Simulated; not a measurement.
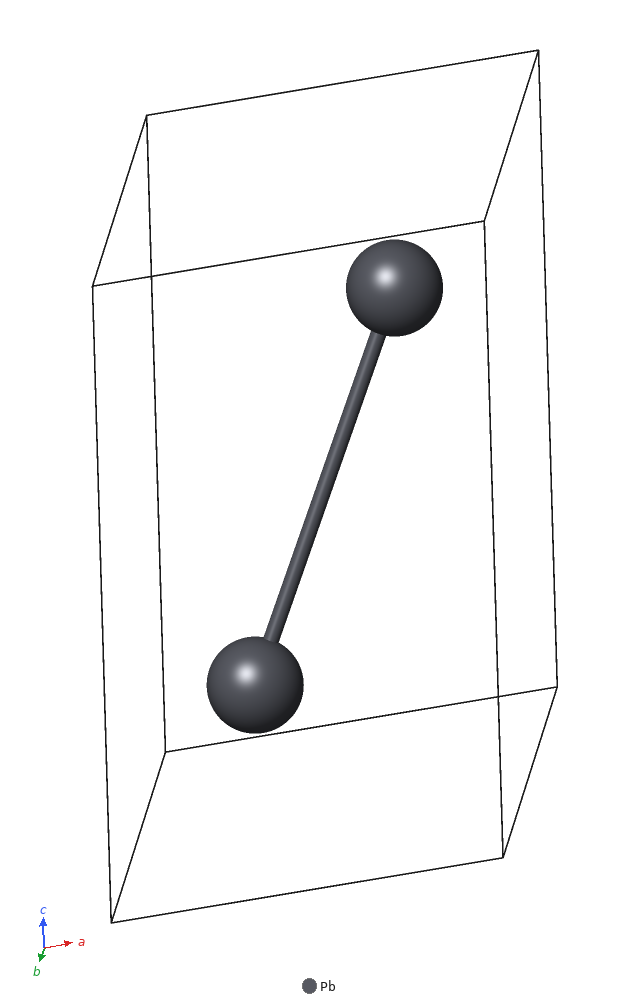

Structure drawing (ball-and-stick), viewed from a general direction. The edges of the unit cell are marked.

Edges and angles: a = 3.481 Å, b = 3.525 Å, c = 5.591 Å, α = 90.62°, β = 91.71°, γ = 121.27°.

Pairs joined by sticks: Pb–Pb up to 3.56 Å (cut-off distances).

Question: Determine the atoms per cell.

Answer: 2 (lead), counting shared atoms by their share.

Question: What structure would it have without the distortion?

Answer: Strictly the space group is P-1 (No. 2, within 0.01 Å). It is a distorted form of a primitive hexagonal structure, space group P6_3/mmc (No. 194) within 0.45 Å: hexagonal close-packed (Mg type).

The structure comes from a structure as deposited in the Crystallography Open Database. The cell was then strained or its atoms displaced on purpose. A calculation with the program used it as input.

At this level of theory the cell isn't at rest (compressed, at 4 GPa), so its distances can differ from those at equilibrium, the more so the softer the solid.

The run behind this (2 atoms in its input) took 18 s of wall time on one thread of Intel Xeon Platinum 8488C (Sapphire Rapids), with a peak memory of 0.73 GiB. The host was shared with other jobs. The program was a development build.
